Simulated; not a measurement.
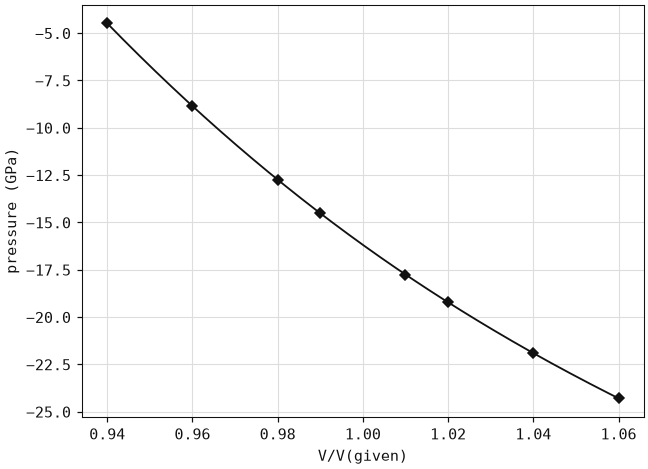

The plot gives the computed pressure against V/V(given) for Co, space group P6_3/mmc (No. 194).

Cell as given: a = 2.519 Å, b = 2.519 Å, c = 4.091 Å, α = 90.00°, β = 90.00°, γ = 120.00°; 2 atoms.

Computed with an electronic-structure code: periodic Kohn-Sham DFT of a crystal at fixed atoms, scaled to the stated factor times the given cell; pressure positive in compression. Level: PBEsol, collinear spin. The state reached is ferromagnetic.

```csv
setting,value
method,all-electron PAW
relativity,scalar
k mesh,19×19×10
occupations,Fermi–Dirac
smearing width,0.05 eV
nucleus,Gaussian
```

V(given) is 11.24 Å³/atom.

The numbers behind the figure:

```json
{"V/V(given)": "0.94", "pressure (GPa)": "-4.5"}
{"V/V(given)": "0.96", "pressure (GPa)": "-8.9"}
{"V/V(given)": "0.98", "pressure (GPa)": "-12.7"}
{"V/V(given)": "0.99", "pressure (GPa)": "-14.5"}
{"V/V(given)": "1.01", "pressure (GPa)": "-17.8"}
{"V/V(given)": "1.02", "pressure (GPa)": "-19.2"}
{"V/V(given)": "1.04", "pressure (GPa)": "-21.9"}
{"V/V(given)": "1.06", "pressure (GPa)": "-24.3"}
```

Caveats: no gap: field gradients move with the k mesh; the volumes run don't bracket the minimum of the energy, so any equilibrium value is extrapolated; the moment on Co can depend on the start; the atomic fractions, and in a volume scan the shape, are frozen while scaling, which makes layered, chain and framework solids too stiff.

Time and hardware: 8 timed runs behind this (inputs of 2 atoms) took 69 to 81 s of wall time each (median 72 s), on one thread of Arm Neoverse V1 or Arm Neoverse V2. Launch command: `dft run input.yaml --threads 1 --pin off --max-ram 3072MiB --backend cpu --events-out ev --progress --plain --runs-dir out`. The hosts were shared, so the times are rough. The program was a development build.
